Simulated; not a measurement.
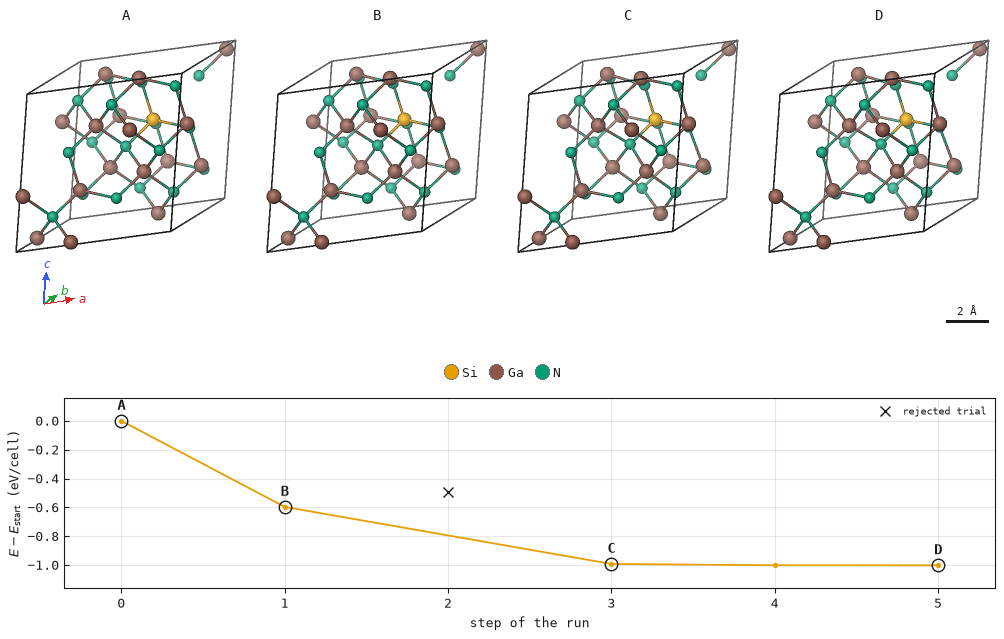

Frames of a relaxation of a defect cell of composition Ga17SiN18, marked on the history of the run. Style: ball-and-stick. Shown: the cell of the calculation (origin shifted), slightly off an axis.

Theory: DFT PBEsol, scalar-relativistic, plane waves, PAW. Settings: plane-wave cutoff 420 eV; k-point mesh 2 × 2 × 2; occupations gaussian; smearing width 0.02 eV; mesh shifted by (0.5, 0.5, 0.5); collinear spin; atoms relaxed in a fixed cell; force threshold 0.03 eV/Å; at most 40 steps.

Q: Describe the path.

A: The largest move is that of an N atom, 0.16 Å along [1 1 1]. Largest moves by element: N 0.16 Å, Ga 0.02 Å. Si stays in place. The lattice vectors keep their values. Near-neighbour distances that change, for instance: N–Si 1.946 → 1.786 Å, Ga–N 1.946 → 2.009 Å, Ga–N 1.946 → 1.966 Å, Ga–N 1.946 → 1.934 Å. Bond angles that change, for instance: Ga–N–Ga 109.7° → 105.5°, Ga–N–Ga 109.2° → 105.1°, Si–N–Ga 109.8° → 113.7°. After 4 accepted moves (5 points after the start) the energy has fallen by 1.002 eV per cell of the calculation. The largest force component goes from 2.6 to 0.0037 eV/Å. The line search rejected the trial step at point 2 of the run, counted from 0. From step 0 to 1: an N atom moves most (0.07 Å), energy −0.597 eV per cell of the calculation. From step 1 to 3: N atoms move most (0.10 Å), energy −0.396 eV per cell of the calculation. From step 3 to 5: energy −9.8 meV per cell of the calculation.

Limits of the set-up: the k-point mesh may be coarse for a cell with partly filled bands; the periodic images lie only 7.6 Å apart, so the values are limited by the cell's size.

The PBEsol relaxation behind this (36 atoms in its input) took 34 s of wall time on 8 threads of AMD EPYC 9B14 (Zen 4), with a peak memory of 1.9 GiB. Command: `dft run input.yaml --threads 8 --pin off --max-ram 16384MiB --backend cpu --events-out ev --progress --plain --runs-dir out`. The host was shared, and the program was a development build.
